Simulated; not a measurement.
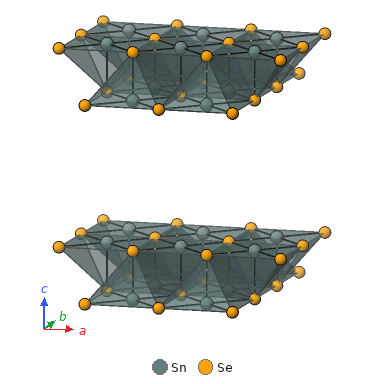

System: SnSe, space group P4/nmm (No. 129). The picture shows the slab (repeated in the plane, vacuum cut away).

Starting cell:
```yaml
crystal:
  lattice:
    - [4.18990, 0.00000, 0.00000]
    - [0.00000, 4.18990, 0.00000]
    - [0.00000, 0.00000, 21.95925]
  atoms:
    - { symbol: Sn, position: [0.50000, 0.00000, 0.18908] }
    - { symbol: Sn, position: [0.50000, 0.00000, 0.68908] }
    - { symbol: Sn, position: [0.00000, 0.50000, 0.31092] }
    - { symbol: Sn, position: [0.00000, 0.50000, 0.81092] }
    - { symbol: Se, position: [0.50000, 0.00000, 0.31089] }
    - { symbol: Se, position: [0.50000, 0.00000, 0.81089] }
    - { symbol: Se, position: [0.00000, 0.50000, 0.18911] }
    - { symbol: Se, position: [0.00000, 0.50000, 0.68911] }
```

Displacement pattern for amplitude 1 (x, y, z for each atom, in the order of the cell):
```tsv
atom	x	y	z
Sn1	-0.47	-0.47	0.00
Sn2	0.00	0.00	0.00
Sn3	-0.47	-0.47	0.00
Sn4	0.00	0.00	0.00
Se5	0.71	0.71	0.00
Se6	0.00	0.00	0.00
Se7	0.71	0.71	0.00
Se8	0.00	0.00	0.00
```

Calculation: a normal mode of the cell frozen into a crystal at growing amplitude, by plane-wave density functional theory with PAW datasets, free energies less that of the undisturbed cell; scalar-relativistic. Level: LDA, no spin polarisation.

- wave cutoff: 420 eV
- k mesh: 6×6×2
- occupations: Gaussian
- smearing width: 0.05 eV
- k shift: (0, 0, 0) (mesh steps)
- start: relaxed

The points at mode amplitude −0.3, −0.1, 0.2 and 0.4 follow from computed ones by symmetry.

What does the calculation give for the energy change and force along the mode against mode amplitude? The mode amplitude takes the values −0.40, −0.30, −0.20, −0.10, 0.00, 0.05, 0.10, 0.15, 0.20, 0.25, 0.30, 0.35, 0.40 Å.

The energy rises on both sides of the starting structure, which is therefore the lowest of these points. The energy change is 1432.2 meV/cell at mode amplitude −0.40 Å and 1432.2 meV/cell at 0.40 Å; the lowest computed point is at mode amplitude 0.00 Å (0.0 meV/cell), in a single well. The force along the mode falls from 13.8 eV/Å at mode amplitude −0.40 Å to −13.8 eV/Å at 0.40 Å, and changes sign near 0.00 Å. The phonon wavenumber is 23.4 cm⁻¹.

| mode amplitude, largest move (Å) | energy change (meV/cell) | force along the mode (eV/Å) |
| --- | --- | --- |
| −0.40 | 1432.2 | 13.8 |
| −0.30 | 484.2 | 6.0 |
| −0.20 | 109.2 | 2.0 |
| −0.10 | 9.3 | 0.3 |
| 0.00 | 0.0 | 0.0 |
| 0.05 | 1.1 | −0.1 |
| 0.10 | 9.3 | −0.3 |
| 0.15 | 38.6 | −0.9 |
| 0.20 | 109.2 | −2.0 |
| 0.25 | 247.0 | −3.6 |
| 0.30 | 484.2 | −6.0 |
| 0.35 | 861.6 | −9.3 |
| 0.40 | 1432.2 | −13.8 |

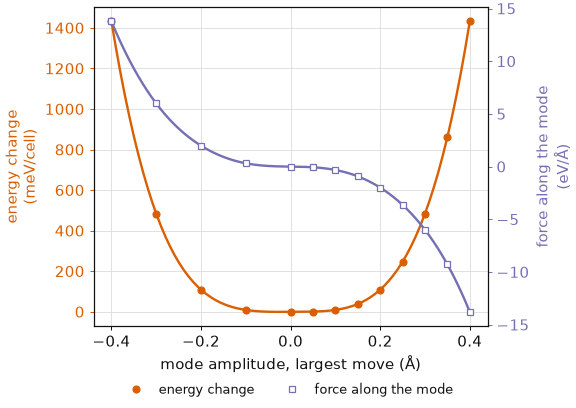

Run times: 9 of the runs behind this (LDA single point; inputs of 8 atoms) took 22 to 45 s of wall time each (median 28 s), on 2 threads of Intel Xeon at 2.7 GHz. Launch command: `dft run input.yaml --threads 2 --pin off --max-ram 5120MiB --backend cpu --events-out ev --progress --plain --runs-dir out`. The hosts were shared with other jobs. The program was a development build.
